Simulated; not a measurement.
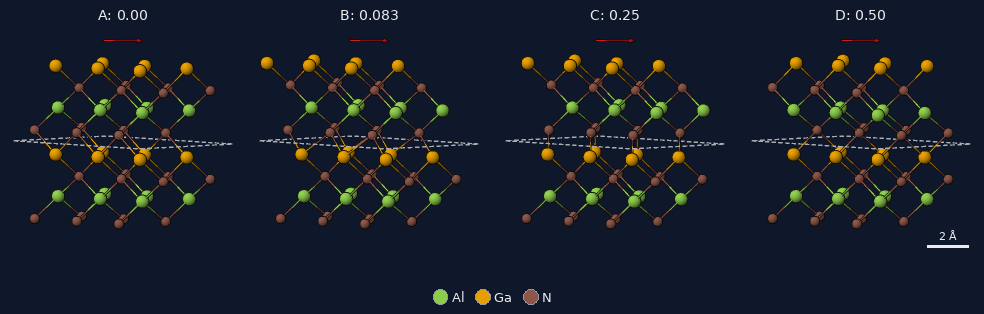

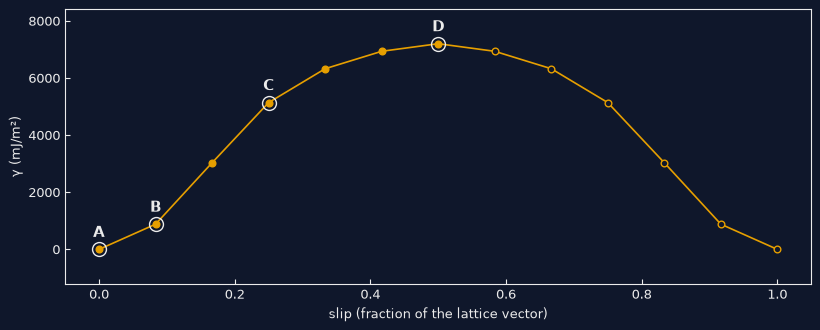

Energy scan for crystalline AlGaN2 (P-4m2), in which the crystal above a cut along the (0 0 1) plane of the conventional cell (between a plane of Ga below and one of N above, 1.15 Å apart) is slid rigidly by fractions of an in-plane lattice vector 4.44 Å long (a generalised stacking fault). One cut stands in each cell, which starts 13.3 Å high; nothing is relaxed, and the dashed outline marks the cut, the arrow on top the direction of slip. The lettered frames are marked on the plot. Hollow markers are points alike by symmetry, not computed again. The picture is a ball-and-stick view of the layers on both sides of the cut, seen from the side, nearly along the cut plane.

Level of theory: DFT r2SCAN, scalar-relativistic, plane waves, PAW. Set-up: plane-wave cutoff 500 eV; k-point mesh 7 × 7 × 2; occupations gaussian; smearing width 0.05 eV; no spin polarisation. Energies (free energies at the smearing named) are counted from the relaxed crystal.

What does the scan show?

The curve starts and ends at zero, since a full lattice vector restores the crystal. Its highest computed point is 7203 mJ/m² at slip 0.50, which the unstable stacking-fault energy of this rigid path equals or slightly exceeds. No local minimum shows among the points, so there is no metastable fault on this line. The path is symmetric about half-way. Relaxation across the fault would lower the values.

Run times: 7 of the runs behind this (r2SCAN single point; inputs of 12 atoms) took 12 to 37 s of wall time each (median 30 s), on 2 threads of AMD EPYC 7R32 (Zen 2). Launch command: `dft run input.yaml --threads 2 --pin off --max-ram 5120MiB --backend cpu --events-out ev --progress --plain --runs-dir out`. The hosts were shared, so the times are rough. The program was a development build.
